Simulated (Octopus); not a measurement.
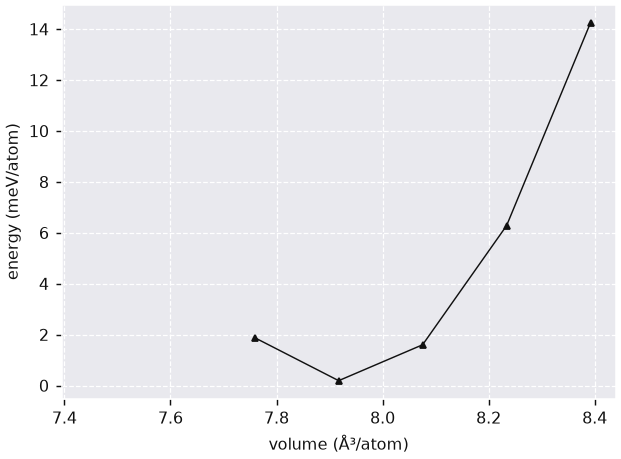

The figure shows the energy against volume for NbH₂, space group Fm-3m (No. 225).

Starting cell:
```cif
data_structure
_symmetry_space_group_name_H-M 'P 1'
_symmetry_Int_Tables_number 1
_cell_length_a 3.2265
_cell_length_b 3.2265
_cell_length_c 3.2265
_cell_angle_alpha 60.000
_cell_angle_beta 60.000
_cell_angle_gamma 60.000
_cell_volume 23.75
loop_
_atom_site_label
_atom_site_type_symbol
_atom_site_fract_x
_atom_site_fract_y
_atom_site_fract_z
_atom_site_occupancy
Nb1 Nb 0.00000 0.00000 0.00000 1
H1 H 0.75000 0.75000 0.75000 1
H2 H 0.25000 0.25000 0.25000 1
```

How it was computed, with Octopus 16.4: DFT on a real-space grid with pseudopotentials, no spin polarisation; energies at scaled volumes of the given cell, shape and fractions fixed, counted from the fit's minimum, third-order Birch-Murnaghan fit. Level: PBE.

```json
{"setting": "k mesh", "value": "10×10×10"}
{"setting": "occupations", "value": "Fermi–Dirac"}
{"setting": "smearing width", "value": "0.05 eV"}
{"setting": "potentials", "value": "pseudodojo_pbe"}
{"setting": "program settings", "value": "grid points 24,24,24"}
```

The points at volume 7.4421 Å³/atom and 7.6005 Å³/atom are left out of the plot. What values does the calculation give there?

| volume (Å³/atom) | energy (meV/atom) |
| --- | --- |
| 7.4421 | 17.63 |
| 7.6005 | 7.48 |

Cost: 8 timed runs behind this (PBE equation of state; inputs of 3 atoms) took 4.1 to 30 min of wall time each (median 4.3 min), on one thread of Arm Neoverse V1. The hosts were shared, so the times are rough.
